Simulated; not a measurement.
Run report: Al$_{18}$P$_{19}$, geometry relaxation (part 2 of 3)

Al$_{18}$P$_{19}$ (defect cell, 37 atoms in the cell); DFT PBE, scalar-relativistic, plane waves, PAW, spin-polarised; cutoff 420 eV, 2×2×2 k-mesh, Gaussian smearing of 0.01 eV, collinear spins. The structure derives from a Materials Project entry. It belongs to a series of runs on one base structure; here: P interstitial, charge +0, atoms relaxed at the host's cell.

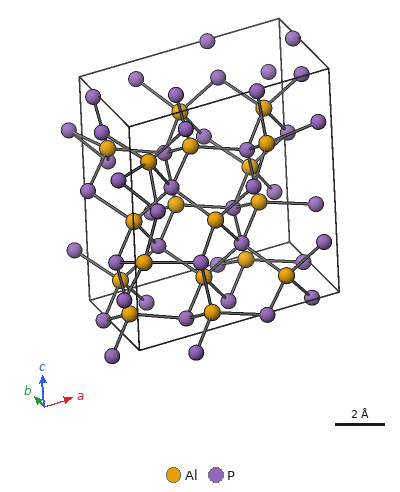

**Figure 1.** The geometry at step 15 of the log (ball-and-stick view of the cell of the calculation, seen slightly off an axis; bonded neighbours outside the cell are drawn too).

```
SCF converged after 6 iterations
Magnetization: 0.5000 μB (74.7500 up, 74.2500 down)
Absolute magnetization: 0.5524 μB (∫|ρ↑−ρ↓|, with the PAW one-centre terms)
Spin contamination: 0.0021 ħ² per cell (⟨S²⟩ above its minimum at these occupations)
Per-site moments (μB) at R_I (Å): [(0.00040736207537072673, 0.9813778320509103), (0.0004070933369155852, 0.9813984609109793), (7.444396600577761e-5, 0.9782795613455603), (-6.347323326076898e-6, 0.9803831767589487), (-5.4510051575563744e-5, 0.9805318988770453), (0.0010576106630646599, 0.9681960788025817), (7.76397547078587e-5, 0.9781066801853577), (0.0003623415700434705, 0.9771217105261584), (0.0003592216327782973, 0.9770149756311205), (0.0019719712117753723, 0.954290115314575), (-0.0002254033778654004, 0.9500638660897852), (0.0011497822860155166, 0.9811764632702652), (0.0003090707516938217, 0.9839845323676026), (0.006387442533086085, 0.969076787752216), (0.0019585834039959546, 0.954185354708871), (0.006242992627314428, 0.9691389893771776), (0.00032033772734506413, 0.9838979657848295), (0.004209789755512748, 0.9787673937639606), (0.0006628427518202565, 0.9501345371585337), (0.0006557987695253858, 0.9500638660897852), (0.0035646550458784173, 0.9734541571332012), (0.0005530079458842422, 0.9811764632702652), (0.0006067596195808675, 0.9765927327975809), (0.061930944451448644, 0.9010222592540023), (0.0035683436819607048, 0.9736484513832943), (0.01782569028799555, 0.969076787752216), (0.017565536397328326, 0.9691389893771776), (0.0006464732997627543, 0.9712830967932775), (0.00035856554099772137, 0.9681960788025817), (0.0003422211380256419, 0.9805318988770453), (0.0007983218687934449, 0.9795103219505069), (0.01063575088607184, 0.9781066801853577), (0.0006406957363759855, 0.9713708531763682), (0.01046198572897241, 0.9782795613455603), (0.0008007386581492883, 0.9795567648156278), (-0.0006082845937486133, 0.9787673937639606), (0.06275654631516336, 0.9010222592540023)]
Free energy (F): -24052.435386 eV
Harris-Foulkes:  -24052.435386 eV  (|F-HF|=1.74e-9)
Internal energy: -24052.435386 eV  (E = F + TS)
E sigma→0 (E₀):  -24052.435386 eV
Fermi energy:    5.817909 eV
--- Per-component energies (eV) ---
  E_band       = 93.749994
  E_kinetic    = 1759.241609
  E_local      = -1607.293921  (includes V_loc(G=0)·N_el)
  E_nonlocal   = 836.218504
  E_hartree    = 499.347421
  E_xc         = -1888.755279
  E_vxc        = -1681.465144  (∫ρ·V_xc dr)
  E_paw        = -19233.207061  (= ΣΔE_a)
  E_vpaw       = -211.645933  (= ΣTr[D̂ρ^β])
  E_aug_tail   = 0.000021  (compensation charges beyond the density's cutoff)
  E_ewald      = -4417.986680
  E_smearing   = -0.000000  (= −TS)
  E_closure    = 0.000000  (closes the sum)
  Σ components = -24052.435386   (vs F -24052.435386, Δ=0.00e0)
--- Forces (eV/Å), atoms counted from 1 ---
  atom   1  Al     0.00219216    -0.00060369    -0.00066930
  atom   2  Al     0.00167574    -0.00042689    -0.00058117
  atom   3  Al    -0.00163800    -0.00088719    -0.00072918
  atom   4  Al    -0.00035849    -0.00376323     0.00138871
  atom   5  Al     0.00142154    -0.00072964     0.00068858
  atom   6  Al     0.00191452     0.00314589    -0.00049073
  atom   7  Al     0.00293717     0.00185996     0.00230324
  atom   8  Al    -0.00467981    -0.00248252    -0.00000430
  atom   9  Al    -0.00228759     0.00151051     0.00311186
  atom  10  Al     0.00170381     0.00177987    -0.00158697
  atom  11  Al     0.00428856     0.00318346     0.00073601
  atom  12  Al    -0.00063908    -0.00067589     0.00086758
  atom  13  Al    -0.00264894    -0.00207449    -0.00042628
  atom  14  Al    -0.00420308     0.00052774    -0.00236171
  atom  15  Al     0.00590560     0.00116406    -0.00078574
  atom  16  Al     0.00174334     0.00224641    -0.00186875
  atom  17  Al     0.00009379     0.00104865     0.00067868
  atom  18  Al    -0.00257994    -0.00417336     0.00430941
  atom  19  P      0.00016487    -0.00589190     0.00059454
  atom  20  P     -0.00187799     0.00052414    -0.00082126
  atom  21  P      0.00117879    -0.00006915     0.00106189
  atom  22  P      0.00003994     0.00184658    -0.00217999
  atom  23  P      0.00039552    -0.00307018     0.00055486
  atom  24  P     -0.00113426     0.00240719    -0.00679262
  atom  25  P     -0.00298428    -0.00105519    -0.00021302
  atom  26  P      0.00109819     0.00183252    -0.00202717
  atom  27  P     -0.00155849    -0.00083957    -0.00102054
  atom  28  P      0.00004106     0.00139588     0.00117483
  atom  29  P      0.00160424    -0.00307169    -0.00019547
  atom  30  P      0.00038302     0.00038249    -0.00057473
  atom  31  P      0.00107463     0.00081292     0.00014431
  atom  32  P      0.00138039     0.00044445     0.00092213
  atom  33  P     -0.00133019     0.00101241     0.00061592
  atom  34  P     -0.00076069    -0.00069701    -0.00140971
  atom  35  P     -0.00041735    -0.00043137    -0.00211282
  atom  36  P     -0.00146221     0.00115043     0.00026587
  atom  37  P     -0.00065971     0.00266081     0.00742881
  max |Σ_I F_I| component: 1.68e-5 eV/Å
--- Band table (eV; the first three rows and the last of 8) ---
  k-point 0 ↑: bands = ["-7.0259", "-5.9934", "-5.5175", "-5.4175", "-5.2657", "-5.1142", "-5.0680", "-5.0484", "-4.8181", "-4.7861", "-4.7278", "-4.4076", "-4.3074", "-4.2883", "-4.2692", "-4.2149", "-4.2061", "-4.1965", "-2.6423", "-0.4536", "-0.3376", "0.0524", "0.0689", "0.1167", "0.1682", "0.2052", "0.2206", "0.2744", "0.3586", "0.4364", "0.6905", "0.7291", "0.8356", "1.1714", "1.2399", "1.2410", "1.3252", "1.5757", "1.6160", "1.6640", "2.0162", "2.3025", "2.6015", "2.6098", "2.7125", "2.8779", "2.9071", "3.0524", "3.1137", "3.1751", "3.2309", "3.2424", "3.3844", "3.4017", "3.4967", "3.5276", "3.5543", "3.6502", "3.7012", "3.7452", "3.7736", "3.8395", "3.8684", "3.8943", "3.9587", "4.1614", "4.2571", "4.3337", "4.3638", "4.3993", "4.6104", "4.8239", "4.9833", "5.1310", "5.5594", "7.3004", "7.3775", "7.4562", "7.4696", "7.5737", "7.7412", "7.7511", "7.9596", "8.0798", "8.2822", "8.3918", "8.4287", "8.5462", "8.6436", "8.6669", "8.7144", "8.7755", "8.8841", "9.0026", "9.1537", "9.2304", "9.2664", "9.2910", "9.3735", "9.4593", "9.5186", "9.5548", "9.7213", "9.7347", "9.8964", "9.9824", "10.0109", "10.0622", "10.2022", "10.2335", "10.4283", "10.6145", "10.6646"]
  k-point 1 ↑: bands = ["-7.0078", "-6.0171", "-5.6389", "-5.5184", "-5.3471", "-5.1070", "-4.8834", "-4.8410", "-4.7043", "-4.6094", "-4.5924", "-4.5646", "-4.5329", "-4.3932", "-4.3730", "-4.2515", "-4.1231", "-4.0915", "-2.7793", "-0.4721", "-0.3401", "-0.2428", "-0.0957", "-0.0536", "-0.0037", "0.0917", "0.1950", "0.2726", "0.3558", "0.5723", "0.7550", "1.0197", "1.1442", "1.2748", "1.6468", "1.7025", "1.7730", "1.8993", "2.0747", "2.1182", "2.1551", "2.1883", "2.2755", "2.3474", "2.4907", "2.6070", "2.6873", "2.7375", "2.8476", "3.0156", "3.1073", "3.1702", "3.2493", "3.2937", "3.3430", "3.3779", "3.4509", "3.4889", "3.5742", "3.6693", "3.7399", "3.7799", "3.8282", "3.8630", "3.8981", "4.0086", "4.1111", "4.2272", "4.2521", "4.3878", "4.6505", "4.8439", "5.0565", "5.2578", "5.7035", "7.4220", "7.5130", "7.8280", "7.8989", "8.0477", "8.0531", "8.1793", "8.2478", "8.3432", "8.4014", "8.4227", "8.6104", "8.6734", "8.7951", "8.8752", "8.9375", "9.0155", "9.0781", "9.1880", "9.3088", "9.3758", "9.5006", "9.5510", "9.6088", "9.6683", "9.7172", "9.7570", "9.7779", "9.8545", "9.8959", "9.9576", "10.0710", "10.1288", "10.1888", "10.2737", "10.3088", "10.3855", "10.4574"]
  k-point 2 ↑: bands = ["-7.0131", "-5.9550", "-5.6317", "-5.6036", "-5.3620", "-5.0908", "-4.8958", "-4.7804", "-4.6773", "-4.6733", "-4.5939", "-4.5624", "-4.5339", "-4.3993", "-4.3877", "-4.2579", "-4.1175", "-4.0888", "-2.6695", "-0.5856", "-0.4724", "-0.3170", "-0.0965", "-0.0604", "0.0508", "0.0686", "0.1624", "0.3149", "0.3237", "0.5247", "0.8493", "1.0734", "1.1460", "1.5430", "1.6548", "1.6950", "1.9360", "1.9614", "1.9715", "2.0474", "2.1108", "2.1476", "2.2849", "2.3533", "2.4904", "2.6194", "2.7107", "2.7802", "2.9114", "3.0687", "3.1454", "3.1841", "3.2416", "3.2557", "3.3290", "3.3566", "3.4143", "3.5167", "3.5621", "3.6180", "3.7417", "3.7893", "3.7968", "3.8782", "3.9065", "3.9846", "4.0873", "4.2107", "4.2245", "4.3602", "4.5011", "4.6834", "4.8093", "5.2769", "6.0260", "7.3718", "7.6053", "7.7976", "7.9440", "7.9872", "8.1268", "8.1477", "8.2713", "8.4071", "8.4285", "8.5841", "8.6998", "8.7284", "8.8214", "8.8991", "8.9157", "9.0738", "9.1082", "9.2676", "9.2851", "9.3772", "9.4572", "9.4634", "9.5549", "9.6686", "9.7004", "9.7071", "9.7243", "9.8509", "9.9171", "10.0012", "10.0132", "10.1571", "10.1957", "10.2998", "10.3969", "10.4023", "10.5076"]
  k-point 3 ↓: bands = ["-6.9299", "-6.0049", "-5.6309", "-5.5078", "-5.3401", "-5.0955", "-4.8730", "-4.8284", "-4.6964", "-4.6033", "-4.5817", "-4.5565", "-4.5264", "-4.3873", "-4.3645", "-4.2438", "-4.1167", "-4.0831", "-2.6701", "-0.4241", "-0.3186", "-0.2225", "-0.0875", "-0.0462", "0.0071", "0.0973", "0.2012", "0.2816", "0.3624", "0.5856", "0.7679", "1.0358", "1.1657", "1.2912", "1.6658", "1.7122", "1.7817", "1.9103", "2.0936", "2.1335", "2.1711", "2.1959", "2.2849", "2.3612", "2.5076", "2.6181", "2.7027", "2.7464", "2.8612", "3.0278", "3.1165", "3.1905", "3.2633", "3.2999", "3.3496", "3.3852", "3.4600", "3.4992", "3.5845", "3.6773", "3.7492", "3.7901", "3.8396", "3.8719", "3.9068", "4.0156", "4.1222", "4.2393", "4.2602", "4.3984", "4.6603", "4.8565", "5.0911", "5.2911", "5.8912", "7.4344", "7.5309", "7.8416", "7.9073", "8.0615", "8.0734", "8.1919", "8.2616", "8.3549", "8.4177", "8.4331", "8.6278", "8.6912", "8.8068", "8.8848", "8.9465", "9.0243", "9.0875", "9.1977", "9.3222", "9.3899", "9.5116", "9.5606", "9.6204", "9.6780", "9.7284", "9.7648", "9.7857", "9.8623", "9.9050", "9.9690", "10.0799", "10.1404", "10.1992", "10.2858", "10.3193", "10.3968", "10.4661"]
--- Relaxed structure (15 steps of the walk, 15 accepted, 0 SCFs on fresh bases) ---
  F+E_penalty+E_count = -24052.43538569 eV   max|allowed force component| = 7.429e-3 eV/Å
  atoms:
    - { symbol: Al, position: [0.43255891744942854, 0.11197767139744774, 0.4455220101795591] }
    - { symbol: Al, position: [0.7697252216122854, 0.11193012701751315, 0.10826826342422616] }
    - { symbol: Al, position: [0.10633110936236398, 0.4443535328203278, 0.4496275282233144] }
    - { symbol: Al, position: [0.7703471651990278, 0.7780146321167263, 0.44612853611687975] }
    - { symbol: Al, position: [0.43900880699354894, 0.4432606950967346, 0.11482148464566164] }
    - { symbol: Al, position: [0.11415937456888803, 0.10765952626803843, 0.7897072998394121] }
    - { symbol: Al, position: [0.7739436036170801, 0.4441327029963523, 0.7822533814831666] }
    - { symbol: Al, position: [0.10407492652086558, 0.7753804227489496, 0.1122469369725004] }
    - { symbol: Al, position: [0.4366246325449501, 0.7752263836319206, 0.7799526723386445] }
    - { symbol: Al, position: [0.057142256223031776, 0.05519129707509879, 0.3653504167007656] }
    - { symbol: Al, position: [0.3816006728179914, 0.05579070925583672, 0.057652372712311176] }
    - { symbol: Al, position: [0.715390455677854, 0.3859645656014232, 0.3912841059483373] }
    - { symbol: Al, position: [0.38278928297760106, 0.7201938756655955, 0.3911383697592087] }
    - { symbol: Al, position: [0.05045312618213635, 0.38330887657131485, 0.06450649675063051] }
    - { symbol: Al, position: [0.6895036048708216, 0.05503278647703569, 0.7332557258394281] }
    - { symbol: Al, position: [0.388723150460071, 0.3831798016501648, 0.7263297032399535] }
    - { symbol: Al, position: [0.7152601685976516, 0.7200760702036527, 0.05879552200030147] }
    - { symbol: Al, position: [0.05488789884197326, 0.707376897552606, 0.7305357763614713] }
    - { symbol: P, position: [0.320593974896211, 0.9842032774581093, 0.3129331410263045] }
    - { symbol: P, position: [0.6368491608207547, 0.9840808310343208, 0.9966914036276237] }
    - { symbol: P, position: [0.9799102788706626, 0.31738486229355023, 0.327394893513862] }
    - { symbol: P, position: [0.6471220528382162, 0.6497418449709748, 0.3231058994984811] }
    - { symbol: P, position: [0.3139352430725506, 0.31836572260839924, 0.9897690670115564] }
    - { symbol: P, position: [1.1129269067505068, 0.9577064979747522, 0.6019835418913986] }
    - { symbol: P, position: [0.6516093470816661, 0.31725264731642705, 0.6558057796880356] }
    - { symbol: P, position: [0.9804258898118506, 0.6432593581733268, 0.9950872576029542] }
    - { symbol: P, position: [0.3193861855392089, 0.6431590396488627, 0.6563053664006748] }
    - { symbol: P, position: [0.9203160847982085, 0.928886718376733, 0.26068548838922656] }
    - { symbol: P, position: [0.26262198000066367, 0.9248297506979211, 0.9382804779895422] }
    - { symbol: P, position: [0.5910181631557635, 0.2618808268053261, 0.2667681294552936] }
    - { symbol: P, position: [0.25693314666449396, 0.5960141800767735, 0.26675332361618065] }
    - { symbol: P, position: [0.9265945512044321, 0.2652696804098158, 0.9344498297598633] }
    - { symbol: P, position: [0.5849235841866284, 0.9288842734841274, 0.5961760176617167] }
    - { symbol: P, position: [0.25864867396097957, 0.2654307704827314, 0.6021894249322168] }
    - { symbol: P, position: [0.5910517627982375, 0.59587286643912, 0.9327823450572998] }
    - { symbol: P, position: [0.9232828830938724, 0.5992942707191324, 0.5991856036334279] }
    - { symbol: P, position: [0.925944744137519, 0.9577841051828594, 0.7895733309085704] }
--- Löwdin populations: 37 sites ---
  site symbol       q [e]    m [muB]
     0     Al      2.5909     0.0004
     1     Al      2.5912     0.0004
     2     Al      2.5875     0.0007
     3     Al      2.5793     0.0001
     4     Al      2.5879     0.0001
     5     Al      2.5891    -0.0052
     6     Al      2.5875     0.0007
     7     Al      2.5876     0.0007
     8     Al      2.5874     0.0008
     9     Al      2.6204     0.0060
    10     Al      2.6141     0.0006
    11     Al      2.5899     0.0034
    12     Al      2.5885     0.0004
    13     Al      2.6150     0.0171
    14     Al      2.6204     0.0060
    15     Al      2.6148     0.0167
    16     Al      2.5886     0.0004
    17     Al      2.5848    -0.0002
    18      P      5.3315     0.0016
    19      P      5.3315     0.0016
    20      P      5.3386     0.0072
    21      P      5.3439     0.0009
    22      P      5.3483     0.0015
    23      P      5.1246     0.1519
    24      P      5.3386     0.0072
    25      P      5.3086     0.0331
    26      P      5.3089     0.0327
    27      P      5.3422     0.0013
    28      P      5.3434     0.0010
    29      P      5.3472     0.0002
    30      P      5.3469     0.0013
    31      P      5.3439     0.0178
    32      P      5.3422     0.0013
    33      P      5.3442     0.0175
    34      P      5.3469     0.0013
    35      P      5.3405    -0.0009
    36      P      5.1238     0.1539
  spilling = 0.008587 (of n_electrons = 149.000000)
```

**File populations.tsv**
```
# site	symbol	l	j	q_up	q_dn
# orbitals = lowdin
# n_electrons = 149.000000
# spilling = 0.008587
0	Al	0_3S	-	0.428618	0.428238
0	Al	1_3P	-	0.867037	0.867007
1	Al	0_3S	-	0.428639	0.428258
1	Al	1_3P	-	0.867140	0.867121
2	Al	0_3S	-	0.428624	0.428201
2	Al	1_3P	-	0.865465	0.865164
3	Al	0_3S	-	0.426756	0.426481
3	Al	1_3P	-	0.862920	0.863141
4	Al	0_3S	-	0.427235	0.427237
4	Al	1_3P	-	0.866770	0.866691
5	Al	0_3S	-	0.406893	0.408089
5	Al	1_3P	-	0.885050	0.889060
6	Al	0_3S	-	0.428646	0.428215
6	Al	1_3P	-	0.865452	0.865152
7	Al	0_3S	-	0.427215	0.426334
7	Al	1_3P	-	0.866954	0.867088
8	Al	0_3S	-	0.427153	0.426285
8	Al	1_3P	-	0.866937	0.867051
9	Al	0_3S	-	0.423321	0.422567
9	Al	1_3P	-	0.889874	0.884629
10	Al	0_3S	-	0.414880	0.415191
10	Al	1_3P	-	0.892482	0.891580
11	Al	0_3S	-	0.428414	0.427329
11	Al	1_3P	-	0.868229	0.865919
12	Al	0_3S	-	0.432045	0.431943
12	Al	1_3P	-	0.862411	0.862080
13	Al	0_3S	-	0.429475	0.425899
13	Al	1_3P	-	0.886553	0.873043
14	Al	0_3S	-	0.423268	0.422525
14	Al	1_3P	-	0.889910	0.884698
15	Al	0_3S	-	0.429358	0.425853
15	Al	1_3P	-	0.886425	0.873184
16	Al	0_3S	-	0.432069	0.431954
16	Al	1_3P	-	0.862429	0.862120
17	Al	0_3S	-	0.414612	0.415355
17	Al	1_3P	-	0.877655	0.877158
18	P	0_3S	-	0.671188	0.670830
18	P	1_3P	-	1.995365	1.994107
19	P	0_3S	-	0.671242	0.670883
19	P	1_3P	-	1.995310	1.994076
20	P	0_3S	-	0.674565	0.673151
20	P	1_3P	-	1.998308	1.992533
21	P	0_3S	-	0.672939	0.672779
21	P	1_3P	-	1.999426	1.998720
22	P	0_3S	-	0.671877	0.671461
22	P	1_3P	-	2.003051	2.001920
23	P	0_3S	-	0.747118	0.743973
23	P	1_3P	-	1.891141	1.742388
24	P	0_3S	-	0.674616	0.673197
24	P	1_3P	-	1.998266	1.992485
25	P	0_3S	-	0.685297	0.679493
25	P	1_3P	-	1.985564	1.958285
26	P	0_3S	-	0.685159	0.679426
26	P	1_3P	-	1.985657	1.958683
27	P	0_3S	-	0.670180	0.669468
27	P	1_3P	-	2.001594	2.000995
28	P	0_3S	-	0.666524	0.666408
28	P	1_3P	-	2.005698	2.004775
29	P	0_3S	-	0.672692	0.672640
29	P	1_3P	-	2.001005	2.000828
30	P	0_3S	-	0.672834	0.672772
30	P	1_3P	-	2.001266	2.000028
31	P	0_3S	-	0.679379	0.676955
31	P	1_3P	-	2.001499	1.986088
32	P	0_3S	-	0.670244	0.669531
32	P	1_3P	-	2.001526	2.000932
33	P	0_3S	-	0.679262	0.676887
33	P	1_3P	-	2.001590	1.986429
34	P	0_3S	-	0.672778	0.672714
34	P	1_3P	-	2.001316	2.000072
35	P	0_3S	-	0.671298	0.671391
35	P	1_3P	-	1.998534	1.999327
36	P	0_3S	-	0.747956	0.744731
36	P	1_3P	-	1.890908	1.740207
```

The PBE relaxation behind this (37 atoms in its input) took 8.8 min of wall time on 4 threads of Intel Xeon Platinum 8175M (Skylake/Cascade Lake), with a peak memory of 2.1 GiB. The command was `dft run input.yaml --threads 4 --pin off --max-ram 10240MiB --backend cpu --events-out ev --progress --plain --runs-dir out`. The machine was shared, and the program was a development build.
